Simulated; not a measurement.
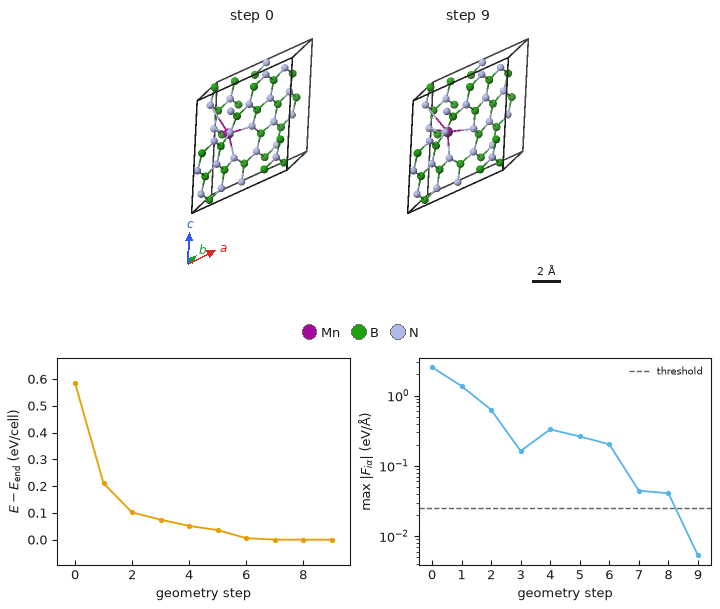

First and last geometry of a relaxation of a defect cell of composition MnB23N24 (cell charge −1), with the history of the run. The picture is a ball-and-stick view of the cell of the calculation (origin shifted), seen from a free direction.

Case: Mn on a B site (a), charge -1, atoms relaxed at the host's cell.

These are results of DFT PBE+D3(BJ), scalar-relativistic, plane waves, PAW, not measurements. (plane-wave cutoff 420 eV; k-point mesh 2 × 2 × 2; occupations gaussian; smearing width 0.01 eV; mesh shifted by (0.5, 0.5, 0.5); collinear spin; atoms relaxed in a fixed cell; force threshold 0.025 eV/Å; at most 45 steps)

Q: What do the curves and the structures tell?

A: It converged. The largest move is that of an N atom, 0.52 Å along [3 −2 −2]. By element the largest moves are N 0.52 Å, Mn 0.28 Å, B 0.18 Å. The lattice vectors keep their values. Among the contacts that change: Mn–N 2.535 → 2.898 Å, Mn–N 1.828 → 1.929 Å, Mn–N 2.522 → 2.602 Å, B–N 1.422 → 1.399 Å. Bond angles that change, for instance: N–Mn–N 103.1° → 122.1°, Mn–N–B 116.0° → 101.7°, N–Mn–N 155.8° → 142.4°. After 9 geometry steps the energy has fallen by 0.586 eV per cell of the calculation. Largest force component: 2.5 eV/Å at the start, 0.0053 eV/Å at the end. The run took 120 s on 4 threads of Intel(R) Xeon(R) 6975P-C (Granite Rapids), on a shared host, peak memory 1.7 GiB.

Limits of the set-up: the periodic images lie only 7.9 Å apart, so the values are limited by the cell's size; the cell is charged, on a uniform background, and energies carry no finite-size correction.
